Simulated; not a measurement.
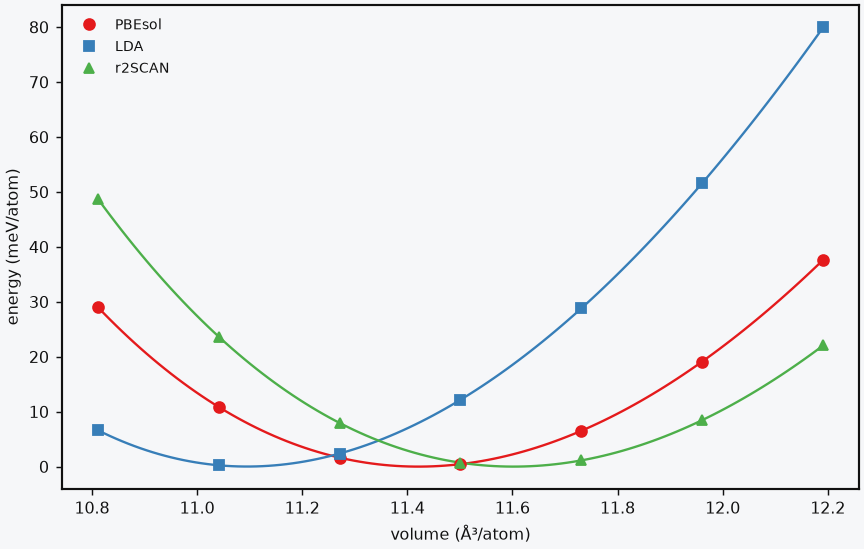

Figure. Energy against volume, with one curve for each functional, for Cr (space group Cmcm).

Settings that differ: PBEsol: density cutoff 1680 eV, wave cutoff 420 eV; LDA: density cutoff 1680 eV, wave cutoff 420 eV; r2SCAN: density cutoff 2000 eV, wave cutoff 500 eV.

The fitted equilibrium volumes, smallest first, are LDA 11.095, PBEsol 11.421, r2SCAN 11.602 Å³/atom. The fitted bulk moduli, smallest first, are r2SCAN 256.9, PBEsol 259.8, LDA 278.8 GPa.

Computed with an electronic-structure code: plane-wave DFT, collinear spins; energies at scaled volumes of the given cell, shape and fractions fixed, counted from the fit's minimum, third-order Birch-Murnaghan fit. All runs: collinear spin.

| setting | value |
| --- | --- |
| k mesh | 13×13×7 |
| occupations | Fermi–Dirac |
| smearing width | 0.05 eV |
| potentials | built-in PAW |

Keep in mind: state may lie high (r2SCAN); the atomic fractions, and in a volume scan the shape, are frozen while scaling, which makes layered, chain and framework solids too stiff.

Timing: 24 timed runs behind this (inputs of 2 atoms) took 15 s to 6.5 min of wall time each (median 20 s), on 2 threads of Intel Xeon at 2.5 GHz (Skylake/Cascade Lake). The hosts were shared with other jobs. The program was a development build.
